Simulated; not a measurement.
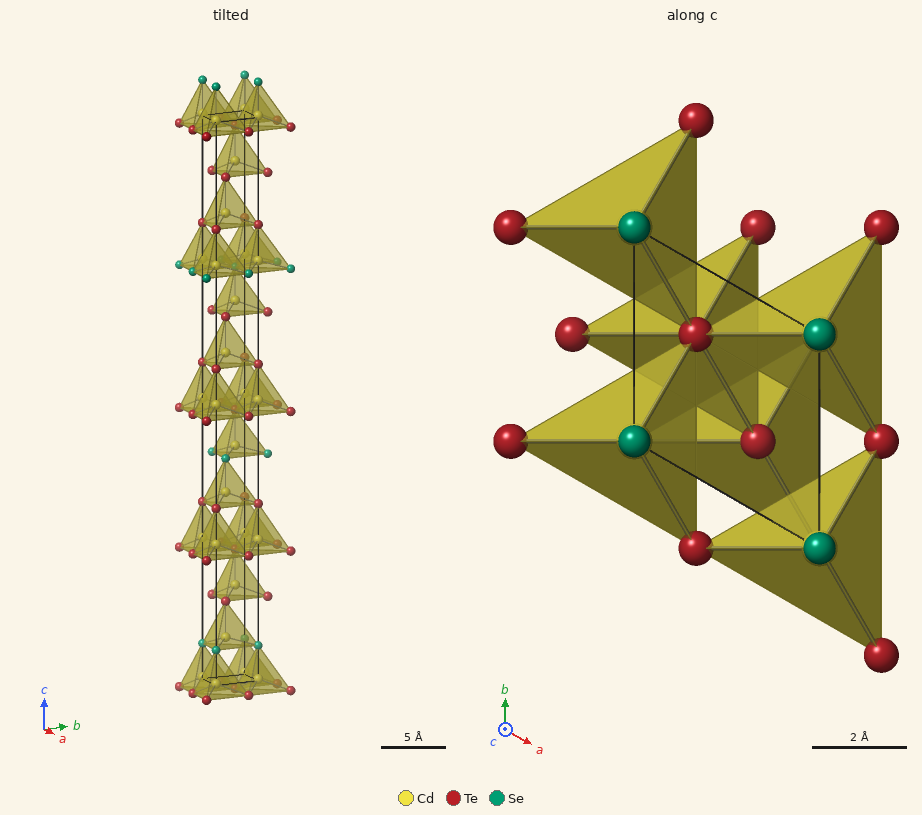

The structure above is drawn in polyhedral style and viewed slightly off an axis and along the c axis. Lines trace the edges of the conventional unit cell. A few atoms beyond the faces are included.

Cd4Te3Se, space group R3m (No. 160), a = 4.565 Å, b = 4.565 Å, c = 44.682 Å, α = 90.00°, β = 90.00°, γ = 120.00°. The cell started as a structure listed in the Materials Project. Earlier steps of the study, as a rule a relaxation of our own, may have changed the cell and positions, so they can lie some per cent off the listed ones. It was run through an electronic-structure code as a DFT input.

This one geometry was computed with an electronic-structure code (DFT, plane waves, PAW) at four levels of theory: PBE, HSE06, r2SCAN and PBE0. It was relaxed beforehand with r2SCAN.

> How does the band gap change with the level of theory?

PBE: a gap of 0.35 eV, direct; r2SCAN: a gap of 0.79 eV, direct; HSE06: a gap of 1.17 eV, direct; PBE0: a gap of 1.78 eV, direct.

> Collect the results in a table.

| level | cutoff (eV) | k-mesh of the run's cell | gap (eV) | pressure (GPa) |
| --- | --- | --- | --- | --- |
| PBE | 420 | 6×6×6 | 0.35 | 1.1 |
| HSE06 | 420 | 4×4×4 | 1.17 | 0.2 |
| r2SCAN | 500 | 6×6×6 | 0.79 | 0.0 |
| PBE0 | 420 | 4×4×4 | 1.78 | 0.1 |

Gaps are taken on the k-mesh, the band path or extra points of each run.

Wall-clock times with 8 atoms in the input: PBE band structure, 37 s; r2SCAN single point, 41 s; HSE06 single point, 8.4 min; PBE0 single point, 8.4 min. They ran on 4 threads of Arm Neoverse V2. This isn't a like-for-like benchmark. The hosts were shared, so the times are rough. The program was a development build.
